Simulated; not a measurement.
System: MoIr, space group Pmma (No. 51), 4 atoms in the cell.

```
Mo Ir
1.0
     4.42900    0.00000    0.00000
     0.00000    2.75200    0.00000
     0.00000    0.00000    4.80400
Mo Ir
2 2
Direct
  0.25000 0.00000 0.16700
  0.75000 0.00000 0.83300
  0.25000 0.50000 0.66700
  0.75000 0.50000 0.33300
```

Computed with an electronic-structure code: DFT, PBE, all-electron LAPW, scalar-relativistic, no spin polarisation, 8×13×8 k mesh, Fermi-Dirac smearing of 0.03 eV.

What does the calculation give for the electronic structure? The path is Γ–X–S–Y–Γ–Z–U–R–T.

A metal: 7 bands cross the Fermi level along this path. At X the nearest levels lie 0.85 eV below and 0.74 eV above the Fermi level. The density of states at the Fermi level is about 3 per eV and cell (mean within 0.25 eV), or 0.74 per atom. By projected weight, the states within 0.3 eV of the Fermi level are Mo (60 %) and Ir (40 %).

The atoms aren't at rest in this cell (largest force 0.7 eV/Å), so the relaxed material can differ. The cell is at 7 GPa in this functional. Spin-orbit coupling is left out, which matters for Ir.

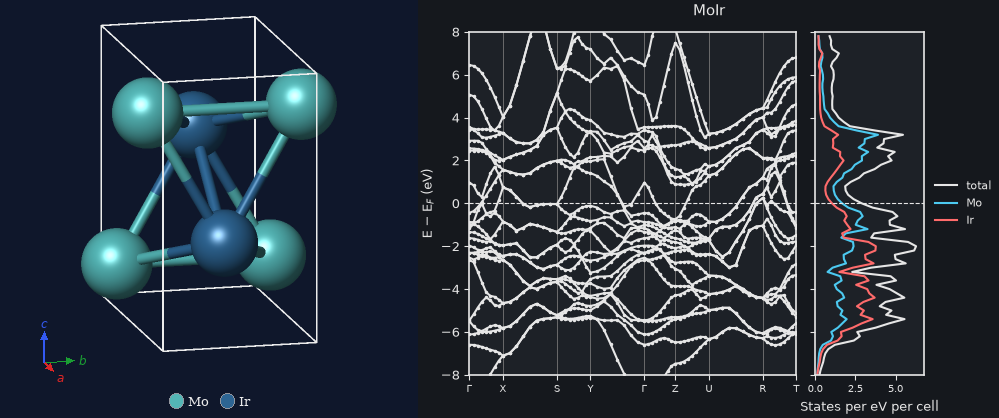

Band structure and density of states, beside the structure. Energies are counted from the Fermi level. The path runs straight from each named point to the next. The partial curves are projected on atomic shells.

The run behind this (4 atoms in its input) took 7 min of wall time on one thread (processor not recorded). Launch command: `dft run input.yaml --threads 1 --pin off --max-ram 3072MiB --backend cpu --events-out ev --progress --plain --runs-dir out`. The program was a development build.
